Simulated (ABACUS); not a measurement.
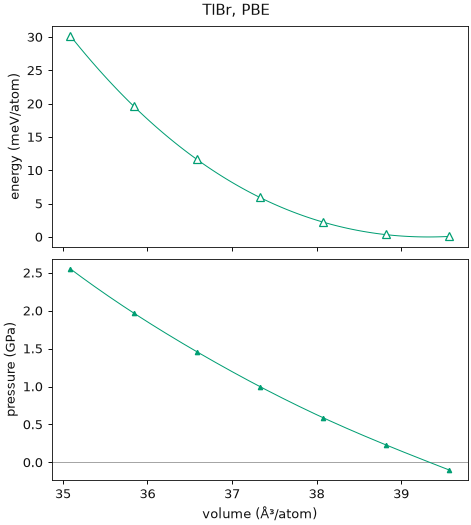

Plotted: energy and pressure against volume for TlBr, space group Fm-3m (No. 225).

Cell as given: a = 4.726 Å, b = 4.726 Å, c = 4.726 Å, α = 60.00°, β = 60.00°, γ = 60.00°; 2 atoms.

Computed with ABACUS 3.10.1: DFT in plane waves or numerical atomic orbitals with pseudopotentials, no spin polarisation; energies at scaled volumes of the given cell, shape and fractions fixed, counted from the fit's minimum, third-order Birch-Murnaghan fit. Level: PBE.

```csv
setting,value
k mesh,7×7×7
occupations,Fermi–Dirac
smearing width,0.05 eV
potentials,PseudoDojo NC SR 0.4.1 PBE standard
wave cutoff,1361 eV
density cutoff,5442 eV
program settings,basis DZP
```

Question: Give the fitted equation-of-state parameters.

Answer: A third-order Birch–Murnaghan fit gives V0 = 39.32 Å³/atom, B0 = 17 GPa and B′ = 4.8.

Question: What does the pressure do across the range?

Answer: It falls from 2.55 GPa at volume 35.09 Å³/atom to −0.10 GPa at 39.57 Å³/atom.

Limits of the calculation: home made orbitals; spin-orbit coupling left out, heavy elements.

Time and hardware: 8 timed runs behind this (PBE equation of state; inputs of 2 atoms) needed 3.4 to 26 s of wall time each (median 3.7 s), on 4 MPI ranks of Intel Xeon at 2.6 GHz (Ice Lake). Launch command: `OMP_NUM_THREADS=1 mpirun -np 4 abacus > log`. The hosts were shared, so the times are rough.
